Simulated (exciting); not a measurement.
# Al (P6_3/mmc) in exciting: a series of runs

The runs below take Al through single point, with PW91, PBEsol+D2.

All numbers are computed with exciting sodium; they aren't measurements. Logs are shortened: lines on timing, memory, paths and dates and some standing lists are left out, and cuts for length are marked.

### Step 1. The crystal as given

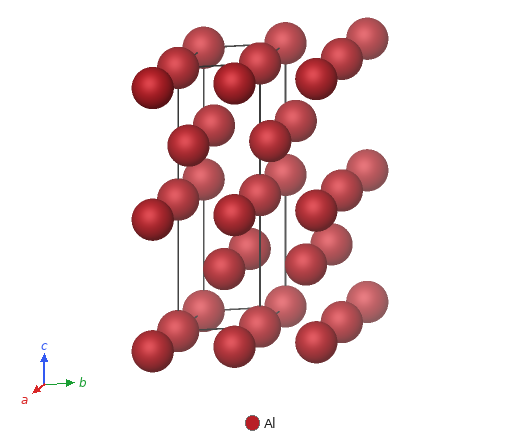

The structure, seen slightly off an axis (aluminium red).

This isn't the form of Al at room conditions, which is fcc.

### Step 2. Single point, PW91

run_exciting.py

```python
import subprocess
import xml.etree.ElementTree as ET
from ase.io import read
from ase.units import Bohr

atoms = read("Al.xyz")
rmt = {'Al': 2.0}  # bohr
tasks = """
<groundstate do="fromscratch" ngridk="11 11 3" rgkmax="7.5" gmaxvr="14" lmaxapw="10" lmaxmat="10" lmaxvr="8" stype="Gaussian" swidth="0.00183747" nempty="14" ValenceRelativity="iora*" epsengy="1e-05" epspot="1e-05" maxscl="60" tforce="true" outputlevel="normal">
  <libxc exchange="XC_GGA_X_PW91" correlation="XC_GGA_C_PW91"/>
</groundstate>
<properties>
  <chargedensityplot>
    <plot3d>
      <box grid="15 15 46">
        <origin coord="0 0 0"/>
        <point coord="1 0 0"/>
        <point coord="0 1 0"/>
        <point coord="0 0 1"/>
      </box>
    </plot3d>
  </chargedensityplot>
  <elfplot>
    <plot3d>
      <box grid="15 15 46">
        <origin coord="0 0 0"/>
        <point coord="1 0 0"/>
        <point coord="0 1 0"/>
        <point coord="0 0 1"/>
      </box>
    </plot3d>
  </elfplot>
  <exccplot>
    <plot3d>
      <box grid="15 15 46">
        <origin coord="0 0 0"/>
        <point coord="1 0 0"/>
        <point coord="0 1 0"/>
        <point coord="0 0 1"/>
      </box>
    </plot3d>
  </exccplot>
</properties>
"""

root = ET.Element("input")
ET.SubElement(root, "title").text = "Al"
structure = ET.SubElement(root, "structure", speciespath="./", tshift="false")
crystal = ET.SubElement(structure, "crystal", scale="1.0")
for vector in atoms.cell / Bohr:
    ET.SubElement(crystal, "basevect").text = " ".join(f"{x:.12f}" for x in vector)
symbols = atoms.get_chemical_symbols()
for element in dict.fromkeys(symbols):
    species = ET.SubElement(structure, "species", speciesfile=element + ".xml", rmt=str(rmt[element]))
    for symbol, position in zip(symbols, atoms.get_scaled_positions(wrap=False)):
        if symbol == element:
            ET.SubElement(species, "atom", coord=" ".join(f"{x:.12f}" for x in position))
root.extend(ET.fromstring("<tasks>" + tasks + "</tasks>"))
ET.indent(root)
ET.ElementTree(root).write("input.xml")
subprocess.run(["exciting_smp"], check=True)
```

Al.xyz

```xyz
4
Lattice="2.8270770242 0.0000000000 0.0000000000 -1.4135385121 2.4483205214 0.0000000000 0.0000000000 0.0000000000 9.1859930700" Properties=species:S:1:pos:R:3 pbc="T T T"
Al     1.4135385122      0.8161068404      6.8894948025
Al     0.0000000000      0.0000000000      4.5929965350
Al    -0.0000000001      1.6322136810      2.2964982675
Al     0.0000000000      0.0000000000      0.0000000000
```

Potentials or basis: all-electron LAPW+lo, shipped species files with second energy derivatives, valence relativity iora*.

Launch:

```bash
OMP_NUM_THREADS=1 python run_exciting.py
```

Log:

```text
================================================================================
EXCITING SODIUM started
[... 10 lines left out ...]

 Lattice vectors (cartesian) :
      5.3424013124      0.0000000000      0.0000000000
     -2.6712006562      4.6266552537      0.0000000000
      0.0000000000      0.0000000000     17.3590110961

 Reciprocal lattice vectors (cartesian) :
      1.1760975898      0.6790202601     -0.0000000000
      0.0000000000      1.3580405201      0.0000000000
      0.0000000000     -0.0000000000      0.3619552561

 Unit cell volume                           :     429.0704731843
 Brillouin zone volume                      :       0.5781106577

 Species :    1 (Al)
     parameters loaded from                 :    Al.xml
     name                                   :    aluminium
     nuclear charge                         :     -13.00000000
     electronic charge                      :      13.00000000
     atomic mass                            :   49184.33493000
     muffin-tin radius                      :       2.00000000
     # of radial points in muffin-tin       :     300

     atomic positions (lattice) :
       1 :   0.66666667  0.33333333  0.75000000
       2 :   0.00000000  0.00000000  0.50000000
       3 :   0.33333333  0.66666667  0.25000000
       4 :   0.00000000  0.00000000  0.00000000

 Total number of atoms per unit cell        :       4

 Spin treatment                             :    spin-unpolarised

 Number of Bravais lattice symmetries       :      24
 Number of crystal symmetries               :      24

 k-point grid                               :      11   11    3
 Total number of k-points                   :      32
 k-point set is reduced with crystal symmetries

 R^MT_min * |G+k|_max (rgkmax)              :       7.50000000
 Species with R^MT_min                      :       1 (Al)
 Maximum |G+k| for APW functions            :       3.75000000
 Maximum |G| for potential and density      :      14.00000000

 G-vector grid sizes                        :      24    24    80
 Total number of G-vectors                  :   19835
[... 46 lines left out ...]
 Fermi energy                               :         0.28427421
 Kinetic energy                             :       974.84512227
 Coulomb energy                             :     -1870.79899090
 Exchange energy                            :       -72.85754350
 Correlation energy                         :        -2.23100613
[... 445 lines left out ...]
 RMS change in effective potential (target) :  0.112109E-07  ( 0.100000E-04)
 Absolute change in total energy   (target) :  0.978035E-06  ( 0.100000E-04)
 Charge distance                   (target) :  0.430505E-08  ( 0.100000E-04)
 Abs. change in max-nonIBS-force   (target) :   0.00000      ( 0.500000E-04)

++++++++++++++++++++++++++++++++++++++++++++++++++++++++++++++++++++++++++++++++
| Convergency criteria checked for the last 2 iterations                       +
| Convergence targets achieved. Performing final SCF iteration                 +
++++++++++++++++++++++++++++++++++++++++++++++++++++++++++++++++++++++++++++++++
 Total energy                               :      -971.74871552
 _______________________________________________________________
 Fermi energy                               :         0.28133412
 Kinetic energy                             :       973.74201077
 Coulomb energy                             :     -1870.41135968
 Exchange energy                            :       -72.84866309
 Correlation energy                         :        -2.23070352

 DOS at Fermi energy (states/Ha/cell)       :        63.67122372

 Electron charges :
     core                                   :        16.00000000
     core leakage                           :         0.00535838
     valence                                :        36.00000000
     interstitial                           :         8.40839957
     charge in muffin-tin spheres :
                  atom     1    Al          :        10.89933385
                  atom     2    Al          :        10.89646637
                  atom     3    Al          :        10.89933385
                  atom     4    Al          :        10.89646637
     total charge in muffin-tins            :        43.59160043
     total charge                           :        52.00000000

++++++++++++++++++++++++++++++++++++++++++++++++++++++++++++++++++++++++++++++++
+ Self-consistent loop stopped                                                 +
++++++++++++++++++++++++++++++++++++++++++++++++++++++++++++++++++++++++++++++++
 STATE.OUT is written

--------------------------------------------------------------------------------
- Writing atomic positions and forces                                          -
--------------------------------------------------------------------------------

 Atomic positions (lattice) :
 atom     1  Al  :     0.66666667    0.33333333    0.75000000
 atom     2  Al  :     0.00000000    0.00000000    0.50000000
 atom     3  Al  :     0.33333333    0.66666667    0.25000000
 atom     4  Al  :     0.00000000    0.00000000    0.00000000

 Total atomic forces including IBS (cartesian) :
 atom     1  Al  :    -0.00000000    0.00000000    0.00000000
 atom     2  Al  :     0.00000000   -0.00000000   -0.00000000
 atom     3  Al  :     0.00000000   -0.00000000    0.00000000
 atom     4  Al  :     0.00000000    0.00000000   -0.00000000

 Atomic force components including IBS (cartesian) :
 atom     1  Al  :    -0.00000000    0.00000000    0.00000000   HF force
                 :    -0.00000000   -0.00000000    0.00000000   core correction
                 :    -0.00000000   -0.00000000    0.00000000   IBS correction
 atom     2  Al  :     0.00000000   -0.00000000   -0.00000000   HF force
                 :     0.00000000   -0.00000000    0.00000000   core correction
                 :    -0.00000000    0.00000000   -0.00000000   IBS correction
 atom     3  Al  :     0.00000000   -0.00000000    0.00000000   HF force
                 :    -0.00000000    0.00000000   -0.00000000   core correction
                 :     0.00000000    0.00000000   -0.00000000   IBS correction
 atom     4  Al  :     0.00000000   -0.00000000   -0.00000000   HF force
                 :     0.00000000   -0.00000000    0.00000000   core correction
                 :    -0.00000000    0.00000000   -0.00000000   IBS correction

********************************************************************************
* Groundstate module stopped                                                   *
********************************************************************************

--------------------------------------------------------------------------------
- CAUTION! Warnings have been written in file WARNING.OUT !                    -
--------------------------------------------------------------------------------
================================================================================
| EXCITING SODIUM stopped                                                      =
================================================================================
```

Run time: 2.6 min. Hardware: 1 thread of AMD EPYC 7R13 (Zen 3), shared host; peak memory 0.2 GiB.

What came out:

```
Free energy                                       : -26442.6326 eV
Band gap on the k mesh                            : none (metal or under the smearing width)
All electrons inside the program's atomic spheres : Al 10.90 (radii Al 2.0 bohr)
```

Levels at points of the mesh, in eV from the Fermi level:
```tsv
k point	band 15	band 16	band 17	band 18	band 19	band 20	band 21	band 22
(0.00, 0.00, 0.00)	-9.65	-4.70	-4.39	3.60	3.61	10.84	10.84	11.01
```

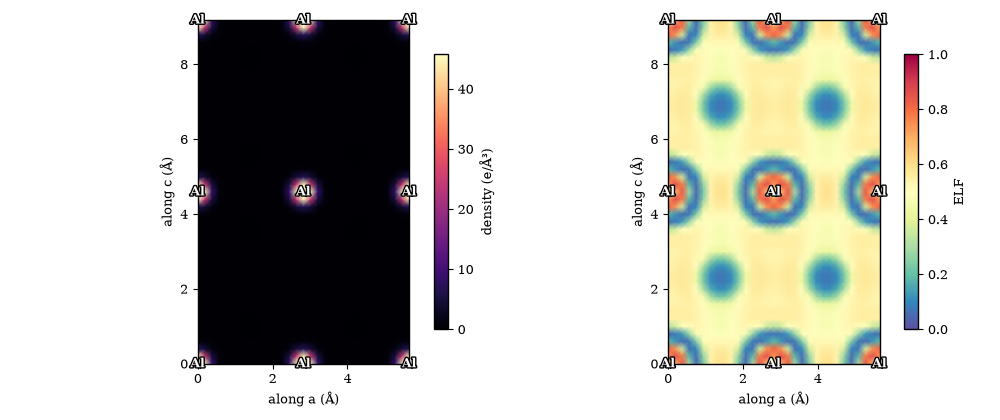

Density (left) and ELF (right) in the ac plane at y = 0.000 (fractional), which holds Al. Only atoms in the plane are labelled; the density scale stops at 45.75 e/Å³.

The highest ELF values outside the cores: 0.62 beside Al, off the lines to its neighbours, 1.3 Å from Al; 0.61 on the Al–Al line, 1.3 Å from Al.

Caveat: the log's total energy holds no entropy term; the free energy is that total less TS from the occupations.

### Step 3. Single point, PBEsol+D2

run_exciting.py

```python
import subprocess
import xml.etree.ElementTree as ET
from ase.io import read
from ase.units import Bohr

atoms = read("Al.cif")
rmt = {'Al': 2.0}  # bohr
tasks = """
<groundstate do="fromscratch" ngridk="11 11 3" rgkmax="7.5" gmaxvr="14" lmaxapw="10" lmaxmat="10" lmaxvr="8" xctype="GGA_PBE_SOL" stype="Gaussian" swidth="0.00183747" nempty="2" ValenceRelativity="iora*" epsengy="1e-05" epspot="1e-05" maxscl="60" tforce="true" outputlevel="high" vdWcorrection="DFTD2" lradstep="2"/>
<properties>
  <DFTD2/>
</properties>
"""

root = ET.Element("input")
ET.SubElement(root, "title").text = "Al"
structure = ET.SubElement(root, "structure", speciespath="./", tshift="false")
crystal = ET.SubElement(structure, "crystal", scale="1.0")
for vector in atoms.cell / Bohr:
    ET.SubElement(crystal, "basevect").text = " ".join(f"{x:.12f}" for x in vector)
symbols = atoms.get_chemical_symbols()
for element in dict.fromkeys(symbols):
    species = ET.SubElement(structure, "species", speciesfile=element + ".xml", rmt=str(rmt[element]))
    for symbol, position in zip(symbols, atoms.get_scaled_positions(wrap=False)):
        if symbol == element:
            ET.SubElement(species, "atom", coord=" ".join(f"{x:.12f}" for x in position))
root.extend(ET.fromstring("<tasks>" + tasks + "</tasks>"))
ET.indent(root)
ET.ElementTree(root).write("input.xml")
subprocess.run(["exciting_smp"], check=True)
```

Al.cif

```cif
data_Al
_cell_length_a 2.82707702
_cell_length_b 2.82707702
_cell_length_c 9.18599307
_cell_angle_alpha 90.00000000
_cell_angle_beta 90.00000000
_cell_angle_gamma 120.00000000
_space_group_name_H-M_alt 'P1'
_space_group_name_Hall 'P 1'
_space_group_IT_number 1
loop_
_space_group_symop_operation_xyz
'x,y,z'
loop_
_atom_site_label
_atom_site_type_symbol
_atom_site_symmetry_multiplicity
_atom_site_Wyckoff_symbol
_atom_site_fract_x
_atom_site_fract_y
_atom_site_fract_z
_atom_site_occupancy
Al1 Al 1 a 0.6666666667 0.3333333333 0.7500000000 1
Al2 Al 1 a 0.0000000000 0.0000000000 0.5000000000 1
Al3 Al 1 a 0.3333333333 0.6666666667 0.2500000000 1
Al4 Al 1 a 0.0000000000 0.0000000000 0.0000000000 1
```

Potentials or basis: all-electron LAPW+lo, shipped species files, valence relativity iora*.

Launch:

```bash
OMP_NUM_THREADS=1 python run_exciting.py
```

Run time: 1.7 min. Hardware: 1 thread of AMD EPYC 7R13 (Zen 3), shared host; peak memory 0.2 GiB.

These settings aren't checked as converged (typed here: lradstep = 2; nempty = 2): the numbers below hold their error.

Results:

```yaml
Free_energy: -26379.2940 eV
Band_gap_on_the_k_mesh: none (metal or under the smearing width)
All_electrons_inside_the_program's_atomic_spheres: Al 10.90, 10.89 (radii Al 2.0 bohr)
Dispersion_energy_per_atom: -0.261 eV
```

Caveat: the log's total energy holds no entropy term; the free energy is that total less TS from the occupations.
